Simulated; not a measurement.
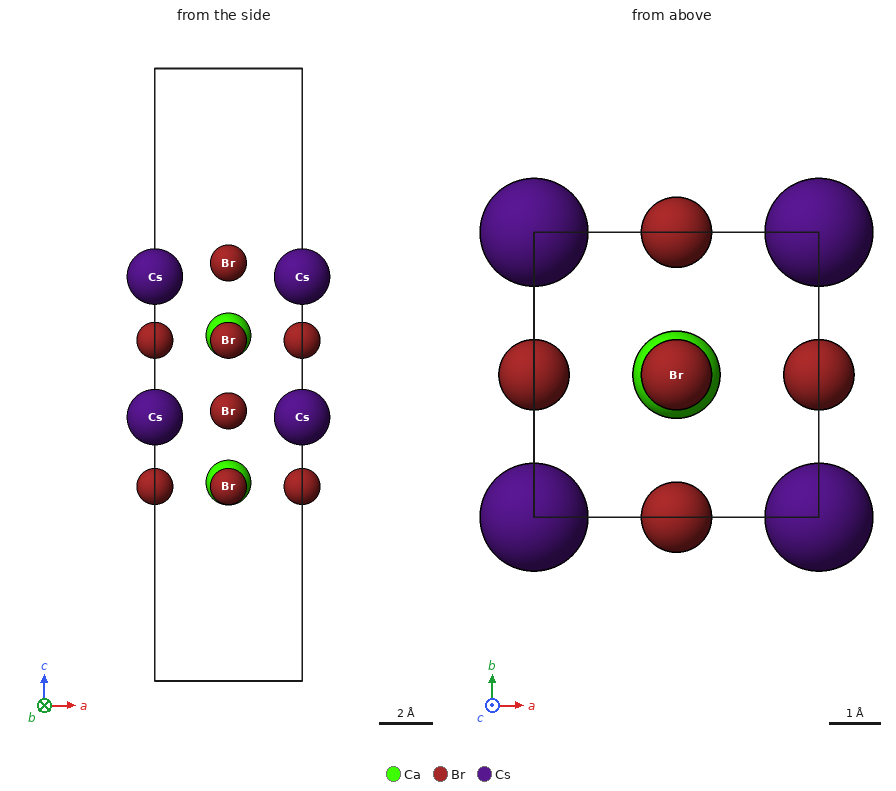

A spheres-only picture of a periodic slab, seen from the side and from above. The surface normal points up in side views; the box is the simulation cell.

The cell holds 2 Cs, 2 Ca, 6 Br. The slab was cut from bulk CsCaBr3 (Pm-3m).

**Read the thickness off the scale bar.**

About 9 Å from the lowest to the highest atom, with about 15 Å of vacuum to the next image.

**Which crystal face is exposed?**

(1 0 0).

Calculation details: DFT PBEsol, scalar-relativistic, plane waves, PAW; a kinetic-energy cutoff of 420 eV, k-point mesh 5×5×1, Gaussian smearing of 0.05 eV, no spin polarisation.

**What band alignment to vacuum does the top face give?**

The valence edge lies 5.95 eV below it (ionisation potential) and the conduction edge 1.59 eV (electron affinity). These are Kohn-Sham band edges, only estimates of the true removal and addition energies, and on cut faces they can belong to dangling-bond states in place of the bulk bands.

Provenance: a structure listed in the Materials Project, from which, or from its relaxed cell, a slab was cut. The atoms were relaxed in a fixed cell with DFT PBEsol, scalar-relativistic, plane waves, PAW.

Timing: the PBEsol relaxation behind this (10 atoms in its input) took 3.4 min (wall time) on one thread (processor not recorded). Launch command: `dft run input.yaml --threads 1 --pin off --max-ram 3072MiB --backend cpu --events-out ev --progress --plain --runs-dir out`. The program was a development build.
